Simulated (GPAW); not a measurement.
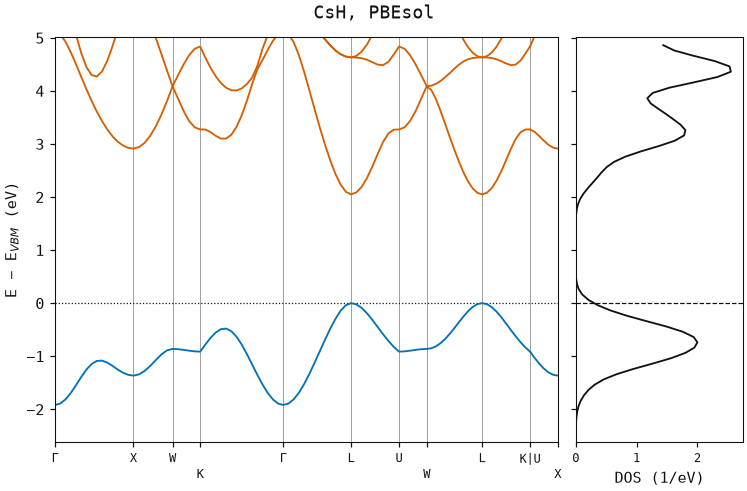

Band structure and density of states. Energies are counted from the top of the valence band. The DOS curve is built from the levels of the k mesh with Gaussians 0.55 eV wide, which also blur the band edges; ripples of that width can come from the mesh.

Q: Which Bravais lattice do the labels of the path belong to?

A: A face-centred cubic lattice: the path Γ–X–W–K–Γ–L–U–W–L–K|U–X runs through the special points of its Brillouin zone.

System: rocksalt CsH, space group Fm-3m (No. 225), 2 atoms in the primitive cell.

```xyz
2
Lattice="0.0000 3.1242 3.1242 3.1242 0.0000 3.1242 3.1242 3.1242 0.0000" Properties=species:S:1:pos:R:3 pbc="T T T"
Cs    0.0000    0.0000    0.0000
H     3.1242    3.1242    3.1242
```

GPAW 26.7.0; PBEsol, PAW data sets generated in the run's folder for this functional, no spin polarisation, no spin-orbit coupling, 7×7×7 k mesh, 600 eV cutoff, Fermi-Dirac smearing of 0.05 eV.

Q: What does the band structure say about the gap?

A: A semiconductor. The gap along this path is 2.05 eV and direct: both edges lie at L.

Q: How many bands meet at the valence-band top?

A: The top valence level at L is a single band, not degenerate (spin aside).

Spin-orbit coupling is left out, which matters for Cs. The cell is under a strain of −2 % (hydrostatic). LDA, GGA and most meta-GGA functionals understate gaps.

Time and hardware: the PBEsol band structure behind this (2 atoms in its input) took 46 s of wall time on one thread of Arm Neoverse V1. The host was shared with other jobs, which can slow a run.
